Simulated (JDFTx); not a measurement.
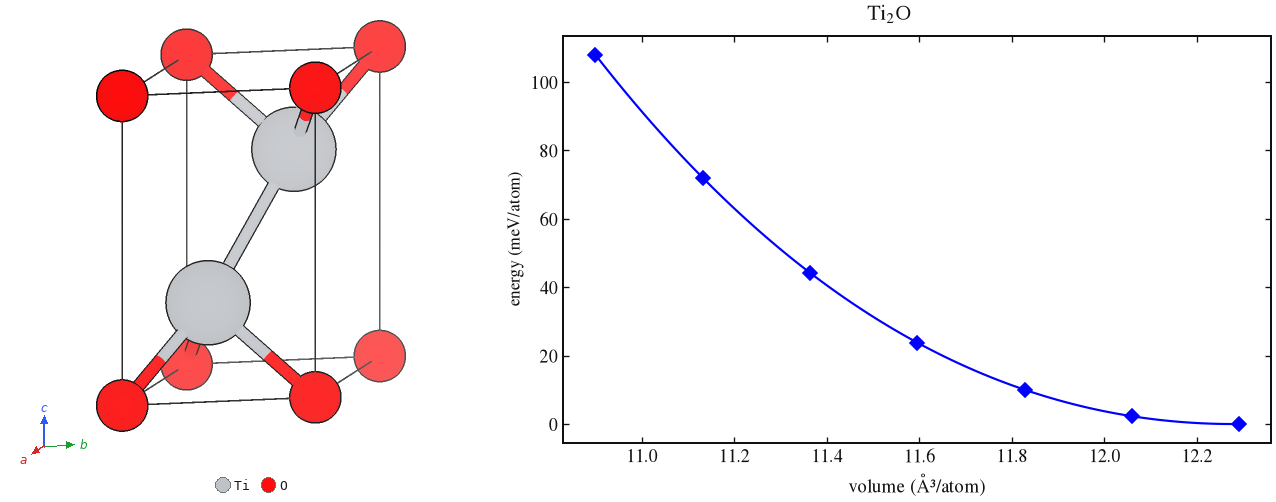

**Figure.** Energy against volume for Ti₂O, space group P-3m1 (No. 164). The conventional cell is drawn beside the plot.

A third-order Birch–Murnaghan fit gives V0 = 12.28 Å³/atom, B0 = 182 GPa and B′ = 4.2. The energy falls from 108 meV/atom at volume 10.90 Å³/atom to 0 meV/atom at 12.29 Å³/atom.

Calculation (JDFTx 1.7.0 (patched build)): plane-wave DFT, no spin polarisation; energies at scaled volumes of the given cell, shape and fractions fixed, counted from the fit's minimum, third-order Birch-Murnaghan fit. Level: PBE.

- k mesh: 10×10×6
- occupations: Fermi–Dirac
- smearing width: 0.05 eV
- potentials: PseudoDojo SR PBE 0.5 standard
- wave cutoff: 1143 eV
- density cutoff: 4572 eV

Cell as given: a = 2.919 Å, b = 2.919 Å, c = 4.713 Å, α = 90.00°, β = 90.00°, γ = 120.00°; 3 atoms.

Keep in mind: the fit and the printed pressures don't fully agree, or the minimum lies near the end of the range; forces may be off by hundredths of eV/Å; shape and atomic fractions are frozen while scaling, which makes layered, chain and framework solids too stiff.
